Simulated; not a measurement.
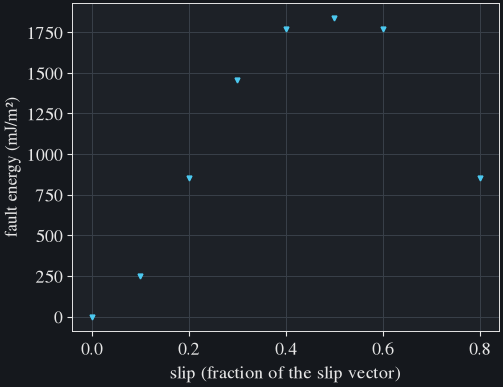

Calculation: rigid slide of a crystal across a plane by tilting cell vector c, one fault a cell, unrelaxed, by plane-wave density functional theory with PAW datasets, free energies less that of the undisturbed cell; scalar-relativistic. Level: PBE, no spin polarisation.

wave cutoff 420 eV; k mesh 21×14×7; occupations Gaussian; smearing width 0.15 eV; k shift (0, 0, 0) (mesh steps); start relaxed; height of the cut 0 (fraction of cell vector c); slip vector (1, 0) (multiples of cell vectors a and b).

Structure:
```
CELL_PARAMETERS angstrom
1.36001 -2.35561 0.00000
0.00000 0.00000 -4.29677
8.16008 4.71122 0.00000
ATOMIC_POSITIONS crystal
Ru 0.50000 0.75000 0.83333
Ru 0.00000 0.75000 0.08333
Ru 0.50000 0.75000 0.33333
Ru 0.00000 0.75000 0.58333
Ru 0.00000 0.25000 0.91667
Ru 0.50000 0.25000 0.16667
Ru 0.00000 0.25000 0.41667
Ru 0.50000 0.25000 0.66667
```

**Figure.** Fault energy against slip for Ru, space group P6_3/mmc (No. 194).

The points at slip 0.6 and 0.8 follow from computed ones by symmetry.

The highest fault energy among the points, a lower bound to the barrier to rigid slip along this vector, is 1840 mJ/m² at slip 0.5; no local minimum, hence no metastable fault, shows among the points.

Timing: 6 of the runs behind this (PBE single point; inputs of 8 atoms) needed 50 to 66 s of wall time each (median 65 s), on 2 threads of Intel Xeon Platinum 8488C (Sapphire Rapids). Launch command: `dft run input.yaml --threads 2 --pin off --max-ram 5120MiB --backend cpu --events-out ev --progress --plain --runs-dir out`. The hosts were shared, and the program was a development build.
